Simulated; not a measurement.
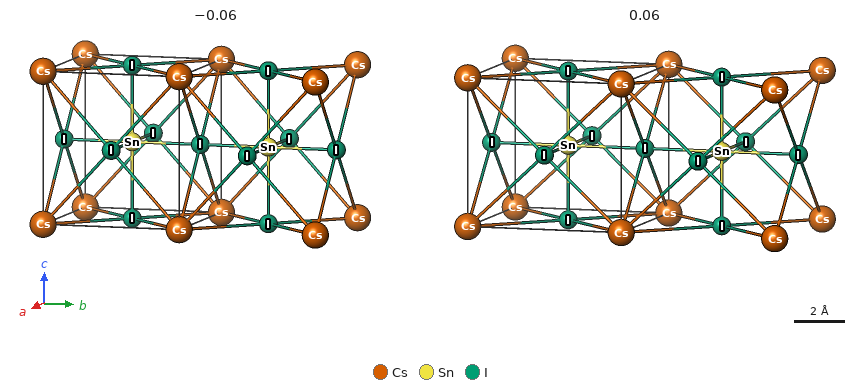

Crystalline CsSnI3 (set up in Pm-3m), under biaxial strain in the a–b plane (c relaxed, atoms fixed by symmetry), with energies (extrapolated to zero smearing) counted from the relaxed crystal, which is the row at zero. The picture shows the first and the last member. A ball-and-stick model of the cell of the calculation, repeated 1 × 2 × 1 with one cell outlined, seen slightly off an axis.

Computed with an electronic-structure code: DFT PBEsol, scalar-relativistic, plane waves, PAW. Set-up: plane-wave cutoff 420 eV; k-point mesh 6 × 6 × 6; occupations gaussian; smearing width 0.01 eV; no spin polarisation; force threshold 0.008 eV/Å.

```csv
strain,energy (meV/atom),a (Å),c (Å)
−0.06,63.46,5.766,6.241
−0.04,25.94,5.889,6.193
−0.02,?,?,?
0.0,0.00,6.134,6.134
0.02,5.01,6.257,6.110
0.04,18.96,6.379,6.088
0.06,39.91,6.502,6.065
```

### One row is withheld. What does the calculation give there?

A parabola through three neighbouring rows (−0.06, −0.04, 0.0) gives, with Lagrange weights, (−0.3333)(63.46) + (1.0000)(25.94) + (0.3333)(0.00) = 4.79 meV/atom. The calculation gives 5.98 meV/atom (a = 6.011 Å, c = 6.163 Å). The estimate is 1.19 meV/atom too low. From the first member to the last: Cs–I 4.077 → 4.598 Å, I–Sn 2.883 → 3.251 Å, Cs–I 4.248 → 4.446 Å.

The whole series:

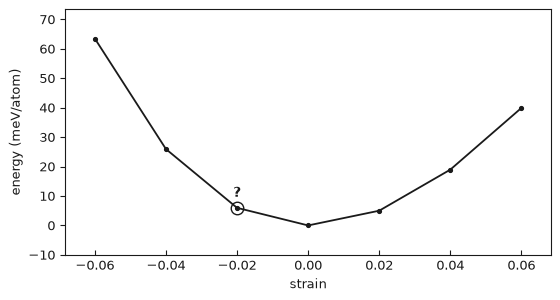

Whether another phase lies lower wasn't checked.

Wall time of the runs with 5 atoms in the input, where recorded: PBEsol single point, 8.6 s on one thread of Intel Xeon Platinum 8488C (Sapphire Rapids); PBEsol cell relaxation (6 runs), 1.7 to 2.2 min each on one thread of Arm Neoverse V2. The times give a sense of scale, and aren't a controlled comparison. The hosts were shared, so the times are rough. The program was a development build.
